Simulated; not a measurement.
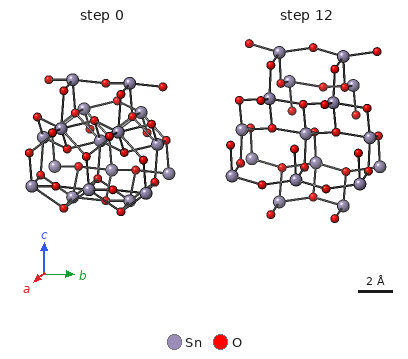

The structure of solid SnO$_{2}$ (set up in Pnma) before (left) and after (right) a relaxation, at one scale.

A ball-and-stick model of the atoms within 5.0 Å of the atom that moves most (axes of the cell of the calculation), seen slightly off an axis.

The calculation used DFT r2SCAN, scalar-relativistic, plane waves, PAW. Settings: plane-wave cutoff 500 eV; k-point mesh 6 × 8 × 4; occupations gaussian; smearing width 0.02 eV; no spin polarisation; cell and atoms relaxed; force threshold 0.005 eV/Å; at most 80 steps.

What changed between the two?

The run was cut off at its time limit before the relaxation converged, so the last structure is only a point on the way. The energy falls by 58.6 meV per atom in 11 accepted moves (12 points after the start). Largest force component: 0.026 eV/Å at the start, 0.35 eV/Å at the end. The pressure goes from −0.18 to −0.89 GPa. The line search rejected the trial step at point 5 of the run, counted from 0. The largest moves relative to the cell, 0.65 Å, are those of Sn atoms. Largest moves by element: Sn 0.65 Å, O 0.55 Å. The drawn cell changes as follows: a 5.228 → 4.572 Å (−12.5 %), b 3.518 → 3.940 Å (+12.0 %), c 7.185 → 9.147 Å (+27.3 %); the volume changes by +24.7 %. Among the contacts that change: O–Sn 2.390 → 3.620 Å, O–Sn 2.258 → 2.001 Å, O–Sn 2.091 → 2.042 Å, O–Sn 2.015 → 1.967 Å. Near contacts open, among them: O–Sn (2.39 → 3.62 Å). Among the angles between lasting bonds that change: Sn–O–Sn 114.5° → 149.4°, O–Sn–O 114.5° → 149.4°, O–Sn–O 122.9° → 152.0°. The space group stays Pnma (No. 62). The run took 8.4 min on 2 threads of Intel(R) Xeon(R) Platinum 8259CL CPU @ 2.50GHz (Skylake/Cascade Lake) (shared host), peak memory 1 GiB.
